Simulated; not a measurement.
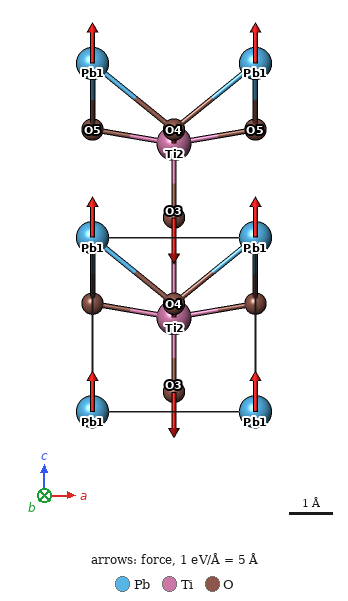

Starting geometry of a crystal of TiPbO3 (set up in P4mm) with the computed forces as red arrows. A ball-and-stick model of the cell of the calculation, repeated 1 × 1 × 2 with one cell outlined, seen along the b axis.

Method: DFT, PAW plane waves, r2SCAN. (plane-wave cutoff 500 eV; k-point mesh 5 × 5 × 4; occupations cold; smearing width 0.2424 eV; no spin polarisation; cell and atoms relaxed; at most 40 steps)

### What follows when this structure is relaxed?

It isn't relaxed: the largest force vector, on O3, is 0.22 eV/Å. Measured relative to the changing cell, the final displacements run against the starting forces (cosine between the two patterns −0.90). The largest moves relative to the cell, 0.10 Å, are those of Pb1 and O3. Pb1 goes along −c. By element the largest moves are Pb 0.10 Å, O 0.10 Å, Ti 0.07 Å. The volume changes by +7.5 %, with a = b 3.863 → 3.841 Å (−0.6 %), c 4.129 → 4.491 Å (+8.8 %). Near-neighbour distances that change, for instance: Ti2–O3 2.369 → 2.750 Å, Ti2–O3 (another image) 1.760 → 1.741 Å, Ti2–O4 1.959 → 1.976 Å, Pb1–O4 2.486 → 2.477 Å. Among the angles between lasting bonds that change: Ti2–O4–Ti2 160.6° → 152.9°, O4–Ti2–O4 160.6° → 152.9°, O3–Ti2–O4 99.7° → 103.6°. The space group stays P4mm (No. 99). After 10 accepted moves (12 points after the start) the energy has fallen by 52.8 meV per cell of the calculation. Largest force component: 0.22 eV/Å at the start, 0.0049 eV/Å at the end. The pressure goes from 5.53 to 0.01 GPa. The SCF was repeated twice at an unchanged geometry on a basis and grid sized afresh for the cell, which shifted the energy by 2.8 meV per cell of the calculation at most. The run took 54 s on 1 thread of Intel(R) Xeon(R) 6975P-C (Granite Rapids), with other jobs on the host, peak memory 0.59 GiB.
